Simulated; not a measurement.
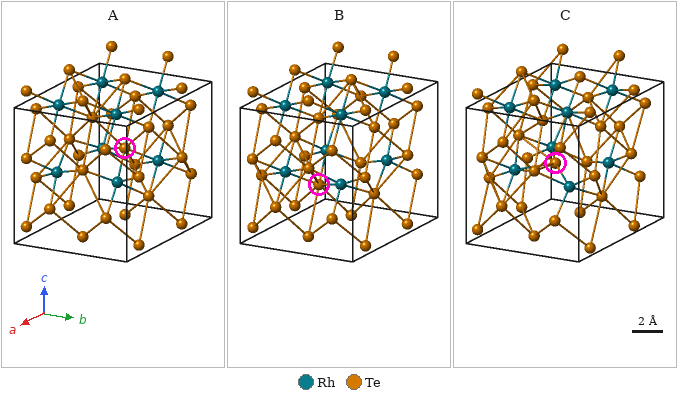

3 geometries from a converged minimum-energy path of a defect cell of composition Te$_{15}$Rh$_{8}$ with a Te vacancy (23 atoms in the cell), shuffled. Style: ball-and-stick. Shown: the simulation cell (origin moved), from a free direction. The moving atom is ringed, with any periodic copies. Bonds to atoms that aren't drawn are left out.

Computed with an electronic-structure code, DFT, PAW plane waves, PBE. Settings: plane-wave cutoff 420 eV; k-point mesh 2 × 2 × 2; cold smearing 0.15 eV; 3 movable images; climbing image; force threshold 0.05 eV/Å; iteration limit 40.

**One of them is the converged climbing image. Which?**

C. In order along the path, whose images run from 0 to 4: A (image 0, 0.00 eV), C (image 2, +1.22 eV), B (image 4, 0.00 eV). It is a vacancy jump: a nearby atom moves into the empty site and leaves its own site empty. A Te atom travels furthest, 3.38 Å from end to end, along [2 −2 −3], on a path that bends up to 0.49 Å away from the straight line. At the highest image its nearest neighbour (Rh) is 2.52 Å away, against 2.64 Å at the start, and the surrounding atoms stand up to 0.37 Å off the mean of their end positions.

Limits of the set-up: the k-point mesh is coarse for a cell with partly filled bands; the periodic images lie only 7.8 Å apart, so the values are limited by the cell's size.

Cost: 12 min on 4 threads of Intel(R) Xeon(R) 6975P-C (Granite Rapids), on a shared host, peak memory 4.5 GiB.
